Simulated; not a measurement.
Input

```
crystal:
  lattice:
    - [4.4763652386, 0.0, 0.0]
    - [0.0, 4.4763652386, 0.0]
    - [0.0, 0.0, 4.4763652386]
  atoms:
    - { symbol: Cs, position: [0.0, 0.0, 0.0] }
    - { symbol: Cd, position: [0.5, 0.5, 0.5] }
    - { symbol: F, position: [0.0, 0.5, 0.5] }
    - { symbol: F, position: [0.5, 0.0, 0.5] }
    - { symbol: F, position: [0.5, 0.5, 0.0] }
kpoints:
  mp_grid: { grid: [6, 6, 6] }
  band_path:
    path:
      - [[0.0, 0.0, 0.0], [1.13804335799e-52, 0.5, -2.249601012292e-69], [0.5, 0.5, -1.792683946446e-34], [0.0, 0.0, 0.0], [0.5, 0.5, 0.5], [1.13804335799e-52, 0.5, -2.249601012292e-69]]
      - [[0.5, 0.5, 0.5], [0.5, 0.5, -1.792683946446e-34]]
    npoints: 10
hamiltonian:
  xc: pbe
scf:
  occupations: { method: fermi_dirac, width: 0.02 }
  n_extra_bands: 5
output:
  forces: true
  stress: true
  eigenvalues: true
  write_density: true
  write_potential: true
  elf: true
  volumetric_format: npy
```

Launched as:

```sh
dft run input.yaml --threads 4 --pin off --max-ram 5529MiB --backend cpu --events-out ev --progress --plain --runs-dir out
```

Below, planes, directions and counts refer to the conventional cell (a = 4.48 Å, b = 4.48 Å, c = 4.48 Å, α = 90.00°, β = 90.00°, γ = 90.00°).

Space group Pm-3m; a cell that goes back to a database of computed crystals (as listed there, or changed since), not necessarily the ambient phase; started from the database structure prototype, which need not be the ambient phase; computed pressure about 3 GPa in this cell.

The calculation used DFT, PBE, plane waves, PAW.

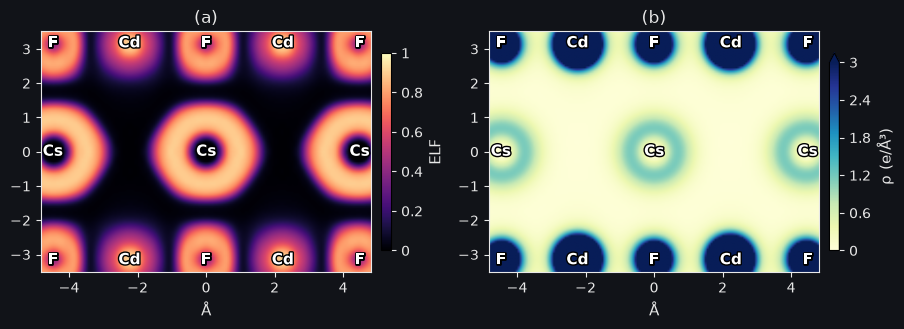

CsCdF3. (a) ELF; (b) valence electron density on the (11̄0) plane of the conventional cell.

The density is the valence pseudo-density of a PAW calculation; it isn't the true density close to the nuclei.

### What do the fields say about this system?

The plane passes through Cs, Cd and F nuclei.
Cd–F (2.24 Å): ρ is about 0.4 e/Å³ halfway; the ELF is about 0.10 at the midpoint (no localised pair shows between them).
Cs–F (3.17 Å): ρ at the midpoint is about 0.1 e/Å³, with its minimum of 0.07 e/Å³ about 1.7 Å from Cs; the ELF is about 0.10 at the midpoint; a largely ionic contact.
Between the atoms the lowest density in this plane is 0.01 e/Å³.
The features right at Cs and Cd lie inside the PAW spheres, where the map follows smoothed inner orbitals and isn't to be read closely.

Time and hardware: the PBE band structure behind this (5 atoms in its input) took 1.6 s on 4 threads of Intel Xeon Platinum 8488C (Sapphire Rapids), with a peak memory of 0.47 GiB. The host was shared, so the time is rough. The program was a development build.
